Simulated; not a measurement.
## Run report: C, geometry relaxation (part 2 of 2)

Continued. System: C (defect cell, 15 atoms in the cell). Method: DFT PBE, scalar-relativistic, plane waves, PAW, no spin polarisation; cutoff 420 eV, 4×4×4 k-mesh, Gaussian smearing of 0.05 eV. The structure derives from an entry of the Crystallography Open Database. It belongs to a series of runs on one base structure; here: C vacancy, atoms relaxed.

Geometry of the input (Å; fractional positions):
```
-3.5715  -3.5715  0.0000
0.0000  -3.5715  3.5715
-3.5715  0.0000  3.5715
C  0.2500  0.2500  0.2500
C  0.7500  0.7500  0.2500
C  0.2500  0.7500  0.2500
C  0.7500  0.2500  0.7500
C  0.2500  0.2500  0.7500
C  0.7500  0.7500  0.7500
C  0.2500  0.7500  0.7500
C  0.3750  0.3750  0.3750
C  0.8750  0.3750  0.3750
C  0.3750  0.8750  0.3750
C  0.8750  0.8750  0.3750
C  0.3750  0.3750  0.8750
C  0.8750  0.3750  0.8750
C  0.3750  0.8750  0.8750
C  0.8750  0.8750  0.8750
```

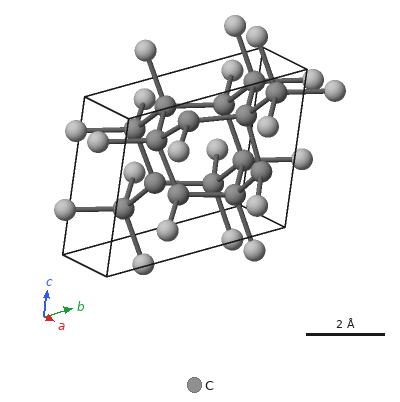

Figure 1. The geometry at step 3 of the log (ball-and-stick view of the cell of the calculation, seen slightly off an axis; neighbours outside the cell are drawn fainter).

**Output, continued**
```
--- Forces (eV/Å), atoms counted from 1 ---
  atom   1  C     -0.00000000    -0.00000000     0.00557839
  atom   2  C     -0.00557839    -0.00000000    -0.00000000
  atom   3  C     -0.00000000     0.00557839    -0.00000000
  atom   4  C     -0.00000000    -0.00557839     0.00000000
  atom   5  C      0.00557839     0.00000000    -0.00000000
  atom   6  C     -0.00000000    -0.00000000    -0.00557839
  atom   7  C     -0.00000000    -0.00000000     0.00000000
  atom   8  C     -0.00279981    -0.00279981    -0.00279981
  atom   9  C      0.00279981     0.00279981    -0.00279981
  atom  10  C     -0.00039752     0.00039752     0.00039752
  atom  11  C      0.00279981    -0.00279981     0.00279981
  atom  12  C      0.00039752    -0.00039752     0.00039752
  atom  13  C     -0.00279981     0.00279981     0.00279981
  atom  14  C      0.00039752     0.00039752    -0.00039752
  atom  15  C     -0.00039752    -0.00039752    -0.00039752
  max |Σ_I F_I| component: 4.10e-16 eV/Å
--- Stress (GPa, compression-positive) ---
       -0.274061       0.000000       0.000000
        0.000000      -0.274061       0.000000
        0.000000       0.000000      -0.274061
  P = ⅓ Tr σ = -0.2741 GPa (-2.741 kbar)
--- Band table (eV; the first three rows and the last of 8) ---
  k-point 0: bands = ["-9.1097", "-3.7043", "-3.7043", "-3.7043", "-3.2202", "-1.3635", "-1.2626", "-1.2626", "-1.2626", "-0.8183", "-0.8183", "0.3629", "0.3629", "0.3629", "5.7678", "5.7678", "5.7678", "6.4549", "6.4549", "6.4549", "6.5374", "8.6321", "8.6321", "9.2781", "9.2781", "9.2781", "10.7584", "10.7584", "10.7584", "15.1272", "15.1272", "15.1272", "16.9849", "16.9849", "16.9849", "17.5280", "17.5280", "17.6025", "18.5627", "18.5627", "18.5627", "20.4072", "20.4072", "20.4072", "20.9715"]
  k-point 1: bands = ["-8.7075", "-5.4966", "-3.6961", "-3.6961", "-3.4111", "-2.3498", "-2.3498", "-1.0912", "0.0046", "0.0046", "0.2725", "1.4698", "1.7736", "1.7736", "4.8715", "4.8715", "5.2613", "6.1409", "6.6049", "6.6049", "7.5576", "7.6220", "7.6220", "8.5558", "8.8581", "8.8723", "8.8723", "10.3680", "10.3680", "13.6223", "14.8763", "14.8763", "17.4121", "17.4121", "17.6446", "18.8829", "18.8829", "18.9246", "19.5551", "19.7080", "19.7080", "19.9883", "19.9883", "20.7591", "21.7762"]
  k-point 2: bands = ["-7.7765", "-7.1333", "-3.6565", "-3.5081", "-3.5081", "-3.1212", "-3.1212", "-0.8857", "1.0328", "1.2150", "1.2150", "2.2827", "2.2827", "3.6693", "5.1923", "5.1923", "5.1947", "5.2541", "5.2804", "5.2804", "7.0106", "7.0106", "7.0440", "7.3442", "8.4248", "8.4248", "9.3115", "10.1154", "10.1154", "11.5430", "14.6279", "14.6279", "18.1247", "18.1247", "18.2749", "18.8928", "18.8928", "19.0580", "19.8894", "19.8894", "20.4507", "22.2636", "22.2636", "23.1476", "23.6892"]
  k-point 7: bands = ["-6.9068", "-6.5952", "-6.4368", "-5.1875", "-2.6383", "-2.4849", "-2.1221", "-0.4448", "1.3782", "1.9875", "2.2678", "2.5854", "3.1229", "3.5367", "4.0723", "4.2079", "5.2346", "5.6381", "6.0778", "6.1114", "6.3268", "6.3640", "6.4357", "6.7741", "7.7310", "8.1530", "8.3007", "8.6699", "11.0049", "11.3555", "13.6614", "13.8894", "18.7818", "18.8764", "19.3616", "19.4018", "20.8169", "20.9105", "21.0282", "21.2652", "22.4534", "22.4790", "22.6127", "22.8637", "22.9099"]
--- Relaxed structure (5 steps of the walk, 5 accepted, 0 SCFs on fresh bases) ---
  F+E_penalty+E_count = -3756.88510781 eV   max|allowed force component| = 5.578e-3 eV/Å
  atoms:
    - { symbol: C, position: [0.25074770935655344, 0.24925229064344653, 0.24925229064344653] }
    - { symbol: C, position: [0.7492522906434465, 0.7507477093565534, 0.24925229064344656] }
    - { symbol: C, position: [0.25074770935655344, 0.7507477093565534, 0.24925229064344656] }
    - { symbol: C, position: [0.7492522906434465, 0.24925229064344656, 0.7507477093565534] }
    - { symbol: C, position: [0.25074770935655344, 0.24925229064344656, 0.7507477093565534] }
    - { symbol: C, position: [0.7492522906434466, 0.7507477093565534, 0.7507477093565534] }
    - { symbol: C, position: [0.25, 0.75, 0.75] }
    - { symbol: C, position: [0.3486124532199047, 0.38379584892669844, 0.38379584892669844] }
    - { symbol: C, position: [0.8837958489266984, 0.38379584892669844, 0.38379584892669844] }
    - { symbol: C, position: [0.3747414642981386, 0.8747414642981388, 0.37577560710558355] }
    - { symbol: C, position: [0.8837958489266984, 0.8486124532199049, 0.3837958489266984] }
    - { symbol: C, position: [0.3747414642981386, 0.37577560710558355, 0.8747414642981388] }
    - { symbol: C, position: [0.8837958489266984, 0.3837958489266984, 0.8486124532199049] }
    - { symbol: C, position: [0.3747414642981387, 0.8747414642981387, 0.8747414642981387] }
    - { symbol: C, position: [0.8757756071055837, 0.8747414642981387, 0.8747414642981387] }
```

**Trajectory as extended XYZ (Å, eV, eV/Å), 5 frames, from step=1 to step=5**
```
15
Lattice="-3.5715 -3.5715 0.0000 0.0000 -3.5715 3.5715 -3.5715 0.0000 3.5715" Properties=species:S:1:pos:R:3:forces:R:3 step=1 energy=-3756.18205
C    -1.7857   -1.7857    1.7857    0.0000   0.0000  -0.6851
C    -3.5715   -5.3572    3.5715    0.6851   0.0000   0.0000
C    -1.7857   -3.5715    3.5715    0.0000  -0.6851   0.0000
C    -5.3572   -3.5715    3.5715    0.0000   0.6851   0.0000
C    -3.5715   -1.7857    3.5715   -0.6851   0.0000   0.0000
C    -5.3572   -5.3572    5.3572    0.0000   0.0000   0.6851
C    -3.5715   -3.5715    5.3572    0.0000   0.0000   0.0000
C    -2.6786   -2.6786    2.6786    1.8109   1.8109   1.8109
C    -4.4643   -4.4643    2.6786   -1.8109  -1.8109   1.8109
C    -2.6786   -4.4643    4.4643   -0.0474   0.0474   0.0474
C    -4.4643   -6.2501    4.4643   -1.8109   1.8109  -1.8109
C    -4.4643   -2.6786    4.4643    0.0474  -0.0474   0.0474
C    -6.2501   -4.4643    4.4643    1.8109  -1.8109  -1.8109
C    -4.4643   -4.4643    6.2501    0.0474   0.0474  -0.0474
C    -6.2501   -6.2501    6.2501   -0.0474  -0.0474  -0.0474
15
Lattice="-3.5715 -3.5715 0.0000 0.0000 -3.5715 3.5715 -3.5715 0.0000 3.5715" Properties=species:S:1:pos:R:3:forces:R:3 step=2 energy=-3756.84069
C    -1.7857   -1.7857    1.7690    0.0000   0.0000   0.6296
C    -3.5547   -5.3572    3.5715   -0.6296   0.0000   0.0000
C    -1.7857   -3.5882    3.5715    0.0000   0.6296   0.0000
C    -5.3572   -3.5547    3.5715    0.0000  -0.6296   0.0000
C    -3.5882   -1.7857    3.5715    0.6296   0.0000   0.0000
C    -5.3572   -5.3572    5.3739    0.0000   0.0000  -0.6296
C    -3.5715   -3.5715    5.3572    0.0000   0.0000   0.0000
C    -2.6274   -2.6274    2.7298    0.3164   0.3164   0.3164
C    -4.5155   -4.5155    2.7298   -0.3164  -0.3164   0.3164
C    -2.6811   -4.4618    4.4668    0.1142  -0.1142  -0.1142
C    -4.5155   -6.1989    4.4132   -0.3164   0.3164  -0.3164
C    -4.4618   -2.6811    4.4668   -0.1142   0.1142  -0.1142
C    -6.1989   -4.5155    4.4132    0.3164  -0.3164  -0.3164
C    -4.4618   -4.4618    6.2476   -0.1142  -0.1142   0.1142
C    -6.2526   -6.2526    6.2476    0.1142   0.1142   0.1142
15
Lattice="-3.5715 -3.5715 0.0000 0.0000 -3.5715 3.5715 -3.5715 0.0000 3.5715" Properties=species:S:1:pos:R:3:forces:R:3 step=3 energy=-3756.88456
C    -1.7857   -1.7857    1.7789    0.0000   0.0000   0.0872
C    -3.5646   -5.3572    3.5715   -0.0872   0.0000   0.0000
C    -1.7857   -3.5783    3.5715    0.0000   0.0872   0.0000
C    -5.3572   -3.5646    3.5715    0.0000  -0.0872   0.0000
C    -3.5783   -1.7857    3.5715    0.0872   0.0000   0.0000
C    -5.3572   -5.3572    5.3640    0.0000   0.0000  -0.0872
C    -3.5715   -3.5715    5.3572    0.0000   0.0000   0.0000
C    -2.6156   -2.6156    2.7416   -0.0111  -0.0111  -0.0111
C    -4.5273   -4.5273    2.7416    0.0111   0.0111  -0.0111
C    -2.6798   -4.4631    4.4656   -0.0309   0.0309   0.0309
C    -4.5273   -6.1871    4.4014    0.0111  -0.0111   0.0111
C    -4.4631   -2.6798    4.4656    0.0309  -0.0309   0.0309
C    -6.1871   -4.5273    4.4014   -0.0111   0.0111   0.0111
C    -4.4631   -4.4631    6.2489    0.0309   0.0309  -0.0309
C    -6.2513   -6.2513    6.2489   -0.0309  -0.0309  -0.0309
15
Lattice="-3.5715 -3.5715 0.0000 0.0000 -3.5715 3.5715 -3.5715 0.0000 3.5715" Properties=species:S:1:pos:R:3:forces:R:3 step=4 energy=-3756.88511
C    -1.7857   -1.7857    1.7804    0.0000   0.0000   0.0056
C    -3.5661   -5.3572    3.5715   -0.0056   0.0000   0.0000
C    -1.7857   -3.5768    3.5715    0.0000   0.0056   0.0000
C    -5.3572   -3.5661    3.5715    0.0000  -0.0056   0.0000
C    -3.5768   -1.7857    3.5715    0.0056   0.0000   0.0000
C    -5.3572   -5.3572    5.3626    0.0000   0.0000  -0.0056
C    -3.5715   -3.5715    5.3572    0.0000   0.0000   0.0000
C    -2.6158   -2.6158    2.7414   -0.0028  -0.0028  -0.0028
C    -4.5272   -4.5272    2.7414    0.0028   0.0028  -0.0028
C    -2.6805   -4.4625    4.4662   -0.0004   0.0004   0.0004
C    -4.5272   -6.1873    4.4015    0.0028  -0.0028   0.0028
C    -4.4625   -2.6805    4.4662    0.0004  -0.0004   0.0004
C    -6.1873   -4.5272    4.4015   -0.0028   0.0028   0.0028
C    -4.4625   -4.4625    6.2482    0.0004   0.0004  -0.0004
C    -6.2519   -6.2519    6.2482   -0.0004  -0.0004  -0.0004
15
Lattice="-3.5715 -3.5715 0.0000 0.0000 -3.5715 3.5715 -3.5715 0.0000 3.5715" Properties=species:S:1:pos:R:3:forces:R:3 step=5 energy=-3756.88511
C    -1.7857   -1.7857    1.7804    0.0000   0.0000   0.0056
C    -3.5661   -5.3572    3.5715   -0.0056   0.0000   0.0000
C    -1.7857   -3.5768    3.5715    0.0000   0.0056   0.0000
C    -5.3572   -3.5661    3.5715    0.0000  -0.0056   0.0000
C    -3.5768   -1.7857    3.5715    0.0056   0.0000   0.0000
C    -5.3572   -5.3572    5.3626    0.0000   0.0000  -0.0056
C    -3.5715   -3.5715    5.3572    0.0000   0.0000   0.0000
C    -2.6158   -2.6158    2.7414   -0.0028  -0.0028  -0.0028
C    -4.5272   -4.5272    2.7414    0.0028   0.0028  -0.0028
C    -2.6805   -4.4625    4.4662   -0.0004   0.0004   0.0004
C    -4.5272   -6.1873    4.4015    0.0028  -0.0028   0.0028
C    -4.4625   -2.6805    4.4662    0.0004  -0.0004   0.0004
C    -6.1873   -4.5272    4.4015   -0.0028   0.0028   0.0028
C    -4.4625   -4.4625    6.2482    0.0004   0.0004  -0.0004
C    -6.2519   -6.2519    6.2482   -0.0004  -0.0004  -0.0004
```

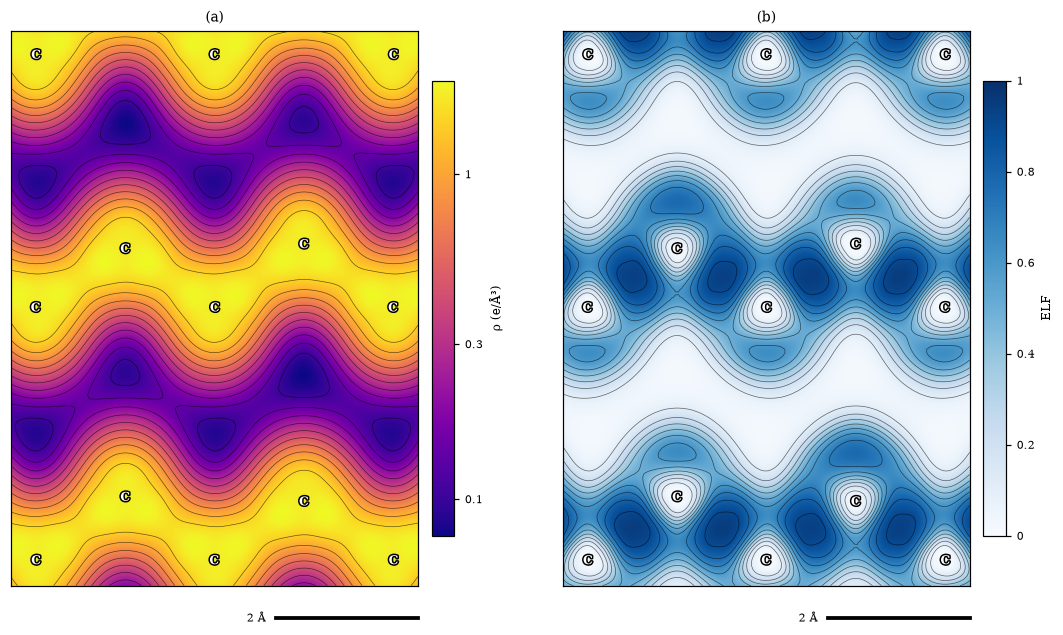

Figure 2. (a) valence pseudo-density; (b) ELF on the (011̄) plane of the calculation cell. The section cuts through C sites. Away from the nuclei the density in this plane falls to 0.08 e/Å³ at its lowest. In a PAW calculation such maps are meaningful between the atoms, not at the nuclei.

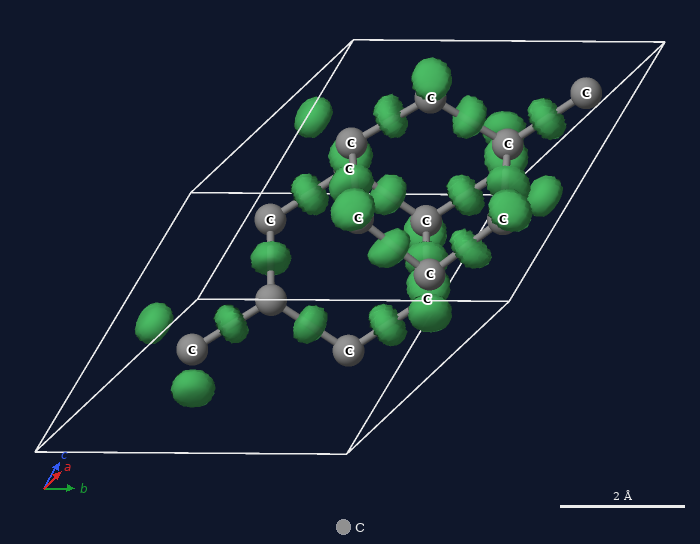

Figure 3. Isosurface of the electron localisation function at 0.85 (green), seen at an oblique angle. Only the valence region is drawn (cores and ρ < 0.01 e/Å³ removed). Sticks mark near contacts. The outline is the calculation cell. Values along some short contacts: C–C (1.52 Å): the ELF peaks at about 0.95 between the atoms (a shared electron pair).

**Summary**

```csv
quantity,value
outcome,converged
electrons treated,60
free energy,−3756.8851 eV
Fermi energy,13.764 eV
gap on the k-point mesh,none (metallic)
pressure,−0.27 GPa
final volume,91.11 Å³
largest force (length of the vector) at the end,0.006 eV/Å
hardware,"4 threads of Intel Xeon (Sapphire Rapids), 64 GiB of memory available, shared host"
wall time,5 s (CPU time 15 s)
peak memory,0.44 GiB
```

The program warns: the SCF threshold is looser than advised for the printed stress.
